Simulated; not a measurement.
Convergence test: the k-point mesh is varied and all else is held.
P (P4/mmm, 1 atom in the cell); DFT, PBE, all-electron LAPW, scalar-relativistic; cutoff 80.77 eV, Fermi–Dirac smearing of 0.08 eV.
ΔE is the free energy less its value at the densest setting, 14×14×13.
Dashed lines or grey bands mark the tolerance: 1 meV/atom and 0.1 GPa.
Values: 3×3×3, 5×5×4, 8×8×7 and 14×14×13.

How do the results converge (to 1 meV/atom and 0.1 GPa)?

Answer. The free energy at the last setting but one, 8×8×7, is still more than 1 meV/atom from the densest setting's value, so the scan doesn't show it converged. It is off by 26 meV/atom at 3×3×3, 30 meV/atom at 5×5×4 and 1.3 meV/atom at 8×8×7 (always above it). The pressure is within 0.1 GPa of the densest setting's value from 8×8×7 on. It is −3.25 GPa at 3×3×3, −3.33 GPa at 5×5×4 and −3.52 GPa at 14×14×13.

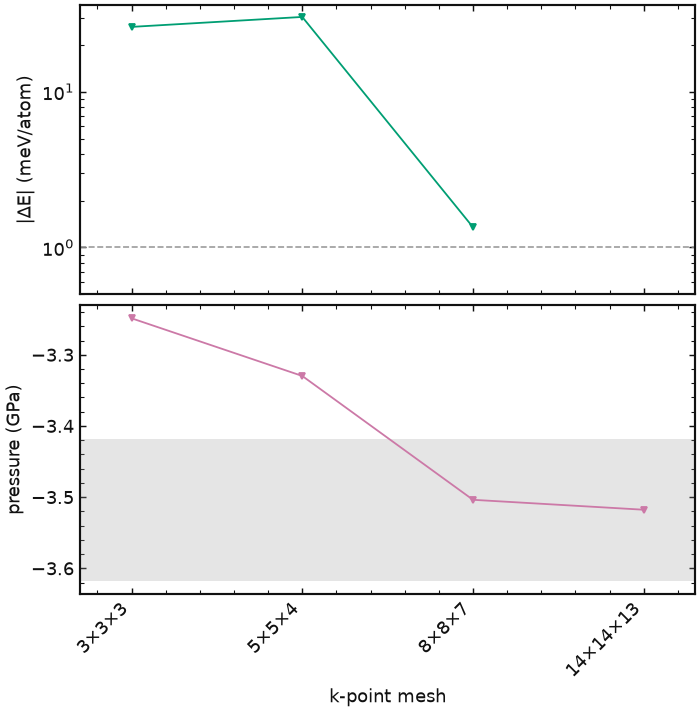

Time and hardware: 4 timed runs behind this took 0.95 to 13 s of wall time each, on one thread of Arm Neoverse V1. The hosts were shared with other jobs. The program was a development build.
